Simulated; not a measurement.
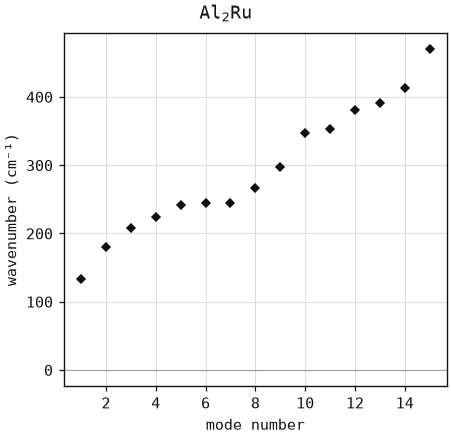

The plot gives the computed zone-centre optical phonon frequencies (the three acoustic modes are left out) for Al₂Ru, space group Fddd (No. 70).

The given structure:
```xyz
6
Lattice="0.0000 3.9878 4.3850 2.3506 0.0000 4.3850 2.3506 3.9878 0.0000" Properties=species:S:1:pos:R:3 pbc="T T T"
Al    1.1753    0.6295    2.1925
Al    1.1753    3.3583    2.1925
Al    2.3506    1.3644    4.3850
Al    2.3506    6.6112    4.3850
Ru    3.5259    5.9817    6.5775
Ru    2.3506    3.9878    4.3850
```

Computed with an electronic-structure code: harmonic phonon frequencies at the zone centre with atoms at rest in the given cell, without the long-range term of polar modes, the three translations left out, imaginary frequencies are negative; plane waves with PAW datasets, Γ-centred k mesh. Level: PBEsol, no spin polarisation.

wave cutoff 420 eV; k mesh 10×10×10; occupations Gaussian; smearing width 0.01 eV; pressure 0 GPa; phonon method linear response.

Question: What do the frequencies say about stability?

Answer: No frequency is imaginary, so the structure is stable to these displacements (zone-boundary modes weren't tested here).

Question: Where does the highest mode lie?

Answer: The highest mode lies at 469.9 cm⁻¹ (without the field of polar modes).

Caveats: a crossing between the sampled k points may be missed.

Timing: a run of the PBEsol phonon calculation behind this took 2.7 min of wall time on 2 threads of Intel Xeon Platinum 8488C (Sapphire Rapids), with a peak memory of 2.2 GiB. The command was `dft run input.yaml --threads 2 --pin off --max-ram 7168MiB --backend cpu --events-out ev --progress --plain --runs-dir out`. The host was shared, and the program was a development build.
